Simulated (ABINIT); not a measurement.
Run report: ZrO2, dielectric calculation (part 3 of 3)

The same run, continued: ZrO2 (Fm-3m, 3 atoms in the cell); Kohn-Sham DFT of a periodic cell, PBE, PseudoDojo NC SR PBE v0.4.1 standard, no spin polarisation (ABINIT 10.8.3); cutoff 952.4 eV, 4×4×4 k-mesh, fixed occupations. The structure derives from a Materials Project entry.

Geometry of the input (Å; fractional positions):
```
0.0000  2.5451  2.5451
2.5451  0.0000  2.5451
2.5451  2.5451  0.0000
Zr 0.0000  0.0000  0.0000
O  0.7500  0.7500  0.7500
O  0.2500  0.2500  0.2500
```

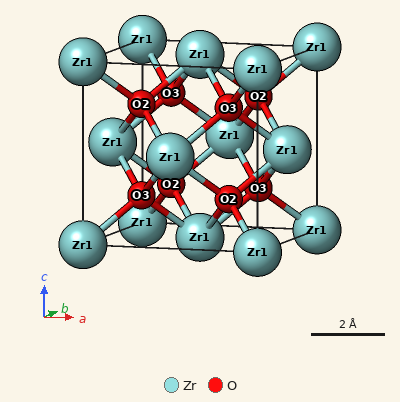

The structure as given in the input (ball-and-stick view of the cell 4 times as large as that of the calculation, set on its symmetry axes, seen slightly off an axis; atoms are numbered from 1 in the order of the input). An atom can appear more than once, as a periodic image.

File anaddb.abo, continued:
```
 The violation of the charge neutrality conditions
 by the effective charges is as follows :
    atom        electric field
 displacement     direction
       1               1        0.010436        0.000000
       1               2       -0.000000        0.000000
       1               3       -0.000000        0.000000
       2               1       -0.000000        0.000000
       2               2        0.010436        0.000000
       2               3        0.000000        0.000000
       3               1        0.000000        0.000000
       3               2        0.000000        0.000000
       3               3        0.010436        0.000000

 Effective charge tensors after
 imposition of the charge neutrality (if requested by user),
 and eventual restriction to some part :
   atom    displacement
         1         1    5.734441E+00    8.225774E-17    8.240551E-17
         1         2    8.225774E-17    5.734441E+00   -8.210998E-17
         1         3   -8.225774E-17   -8.225774E-17    5.734441E+00
         2         1   -2.867220E+00   -4.112886E-17   -4.120275E-17
         2         2   -4.112886E-17   -2.867220E+00    4.105498E-17
         2         3    4.112886E-17    4.112886E-17   -2.867220E+00
         3         1   -2.867220E+00   -4.112886E-17   -4.120275E-17
         3         2   -4.112886E-17   -2.867220E+00    4.105498E-17
         3         3    4.112886E-17    4.112886E-17   -2.867220E+00
 Now, the imaginary part of the dynamical matrix is zeroed

================================================================================

 anaddb : the run completed successfully.
```

Cost: a run of the ABINIT calculation behind this (3 atoms in its input) took 2.2 min of wall time on 4 MPI ranks of Arm Neoverse V2. The host was shared, so the time is rough.
